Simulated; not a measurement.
# Mo$_{3}$Si: 6 runs along one coordinate

System: Mo$_{3}$Si (Pm-3n, 8 atoms in the cell).
Method: Kohn-Sham DFT of a periodic cell, PBEsol, built-in PAW, no spin polarisation.

The 6 runs differ only in the geometry, by an even scaling of the cell at fixed fractional positions. The structure derives from an entry of the Crystallography Open Database.

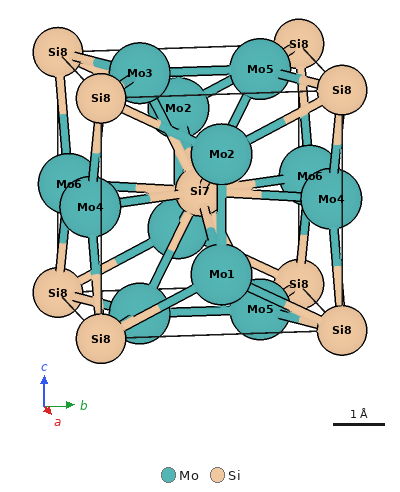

Figure 1. The structure of run 4 (ball-and-stick view of the cell of the calculation, seen slightly off an axis; atoms are numbered from 1 in the order of the input).

**Input of run 4**
```yaml
crystal:
  lattice:
    - [4.889, 0.0, 0.0]
    - [0.0, 4.889, 0.0]
    - [0.0, 0.0, 4.889]
  atoms:
    - { symbol: Mo, position: [0.0, 0.5, 0.25] }
    - { symbol: Mo, position: [0.0, 0.5, 0.75] }
    - { symbol: Mo, position: [0.5, 0.25, 0.0] }
    - { symbol: Mo, position: [0.75, 0.0, 0.5] }
    - { symbol: Mo, position: [0.5, 0.75, 0.0] }
    - { symbol: Mo, position: [0.25, 0.0, 0.5] }
    - { symbol: Si, position: [0.5, 0.5, 0.5] }
    - { symbol: Si, position: [0.0, 0.0, 0.0] }
hamiltonian:
  xc: pbesol
  pseudopotentials: { kind: paw }
kpoints:
  mp_grid: { grid: [6, 6, 6] }
scf:
  occupations: { method: fermi_dirac, width: 0.05 }
output:
  forces: true
  stress: true
  eigenvalues: true
```

Command:
```bash
dft run input.yaml --threads 4 --pin off --max-ram 11264MiB --backend cpu --events-out ev --progress --plain --runs-dir out
```

Run 5 differs from it as follows:
```diff
-    - [4.889, 0.0, 0.0]
-    - [0.0, 4.889, 0.0]
-    - [0.0, 0.0, 4.889]
+    - [4.9533363253, 0.0, 0.0]
+    - [0.0, 4.9533363253, 0.0]
+    - [0.0, 0.0, 4.9533363253]
```

**Results, with one run withheld**

| run | volume per atom (Å³) | free energy per atom, from the lowest run given (meV) | pressure (GPa) |
| --- | --- | --- | --- |
| 1 | 13.731 | 24.88 | 13.21 |
| 2 | 14.023 | 6.82 | 6.71 |
| 3 | 14.315 | 0.00 | 0.88 |
| 4 | 14.607 | 3.26 | −4.35 |
| 5 | 15.192 | ? | ? |
| 6 | 15.484 | 63.65 | −17.04 |

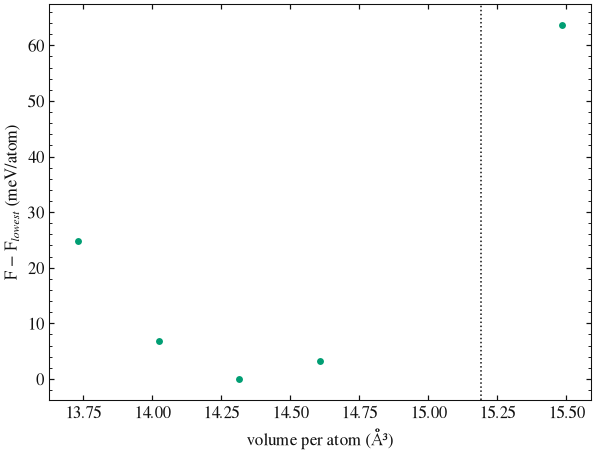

Figure 2. Free energy per atom of the runs given; the dotted line marks run 5.

Estimate the energy of run 5 from the others.

A cubic polynomial in V^(−2/3) (the Birch–Murnaghan form), fitted to the 5 runs given, misses them by under 0.01 meV per atom. With x = V^(−2/3) − 0.16886 Å⁻², it reads F = 0.017957 − 732.73 x + 9.3804e+05 x² + 1.1119e+06 x³ (meV per atom). At run 5 it gives 36.00 meV per atom, and the run itself gives 35.96. The slope of the fit gives a pressure −dF/dV of −13.26 GPa there, and the run prints −13.26 GPa. The fit has its minimum at 14.362 Å³ per atom, where V d²F/dV² gives 267 GPa: the bulk modulus at this level, since symmetry fixes the shape and the positions.

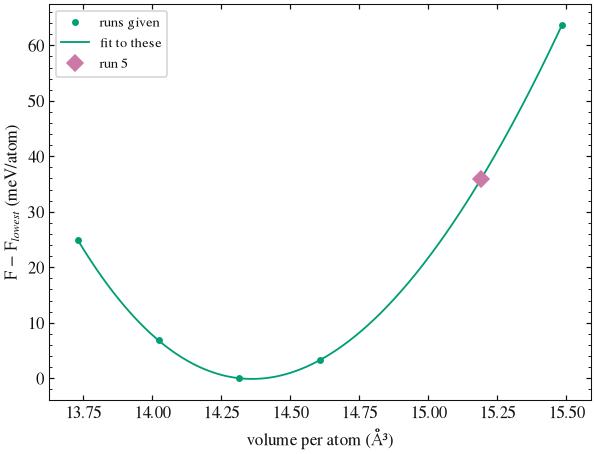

Figure 3. The fit and the withheld run.

**Output, shortened to warnings, some set-up lines, iterations and results (run 5)**
```
Basis set: ecut = 420 eV, 2373 PW (Γ), exchange–correlation on 72×72×72 points (8 copies of the dense FFT grid, shifted against one another)
Symmetry: 48 space group operations
k-points: 20 of 216
Initial density: superposition of atomic densities (neutral atoms: chi_scale 0, normalization atom), corrected by the library's trained network
[...]
SCF iter   1: F=—  HF=-30630.481653 eV  |F-HF|=—  |Δ(HF+E_count)|=         —  Δρ=6.26e-3  dr2=2.95e-2  ethr=1.77e-3  ⟨swp⟩=5.7  Hψ=3832  notcnv=0
SCF iter   2: F=—  HF=-30630.476486 eV  |F-HF|=—  |Δ(HF+E_count)|=   5.17e-3  Δρ=3.24e-3  dr2=7.61e-3  ethr=3.20e-5  ⟨swp⟩=2.5  Hψ=2033  notcnv=0
SCF iter   3: F=—  HF=-30630.474225 eV  |F-HF|=—  |Δ(HF+E_count)|=   2.26e-3  Δρ=4.24e-4  dr2=1.68e-4  ethr=8.28e-6  ⟨swp⟩=2.2  Hψ=1921  notcnv=0
SCF iter   4: F=—  HF=-30630.474200 eV  |F-HF|=—  |Δ(HF+E_count)|=   2.42e-5  Δρ=6.29e-5  dr2=3.71e-6  ethr=1.83e-7  ⟨swp⟩=2.0  Hψ=1509  notcnv=0
SCF iter   5: F=—  HF=-30630.474123 eV  |F-HF|=—  |Δ(HF+E_count)|=   7.78e-5  Δρ=1.00e-5  dr2=6.43e-8  ethr=4.03e-9  ⟨swp⟩=2.0  Hψ=1544  notcnv=0
SCF iter   6: F=-30630.474123 eV  HF=-30630.474123 eV  |F-HF|=3.93e-10  |Δ(HF+E_count)|=   9.02e-9  Δρ=1.20e-6  dr2=1.17e-9  ethr=6.99e-11  ⟨swp⟩=4.9  Hψ=3867  notcnv=0
SCF 1 converged in 6 iterations: F = -30630.474123 eV  dr2 = 1.17e-9
SCF converged after 6 iterations
Free energy (F): -30630.474123 eV
Harris-Foulkes:  -30630.474123 eV  (|F-HF|=3.93e-10)
Internal energy: -30630.435476 eV  (E = F + TS)
E sigma→0 (E₀):  -30630.454799 eV
Entropy (-TS):   -0.038647 eV (-4.831 meV/atom)
Fermi energy:    18.743130 eV
--- Per-component energies (eV) ---
  E_band       = -427.428426
  E_kinetic    = 2732.066082
  E_local      = -5689.671563  (includes V_loc(G=0)·N_el)
  E_nonlocal   = 917.838299
  E_hartree    = 1978.130908
  E_xc         = -1205.796681
  E_vxc        = -1467.317058  (∫ρ·V_xc dr)
  E_paw        = -19861.342592  (= ΣΔE_a)
  E_vpaw       = -876.605201  (= ΣTr[D̂ρ^β])
  E_aug_tail   = 0.000257  (compensation charges beyond the density's cutoff)
  E_ewald      = -9502.979105
  E_core_change = 1.318917  (= ΣΔE_core)
  E_smearing   = -0.038647  (= −TS)
  E_closure    = -0.000000  (closes the sum)
  Σ components = -30630.474123   (vs F -30630.474123, Δ=0.00e0)
--- Forces (eV/Å), atoms counted from 1 ---
  atom   1  Mo     0.00000000     0.00000000    -0.00000000
  atom   2  Mo     0.00000000     0.00000000    -0.00000000
  atom   3  Mo     0.00000000     0.00000000     0.00000000
  atom   4  Mo    -0.00000000    -0.00000000     0.00000000
  atom   5  Mo    -0.00000000    -0.00000000     0.00000000
  atom   6  Mo     0.00000000     0.00000000     0.00000000
  atom   7  Si    -0.00000000     0.00000000     0.00000000
  atom   8  Si    -0.00000000     0.00000000     0.00000000
  max |Σ_I F_I| component: 4.84e-18 eV/Å
--- Stress (GPa, compression-positive) ---
      -13.260938       0.000000       0.000000
       -0.000000     -13.260938      -0.000000
        0.000000      -0.000000     -13.260938
  P = ⅓ Tr σ = -13.2609 GPa (-132.609 kbar)
```

Run times: 6 timed runs behind this (PBEsol single point; inputs of 8 atoms) took 2 to 2.3 s of wall time each (median 2.1 s), on 4 threads of AMD EPYC 7R43 (Zen 3). The hosts were shared, so the times are rough. The program was a development build.
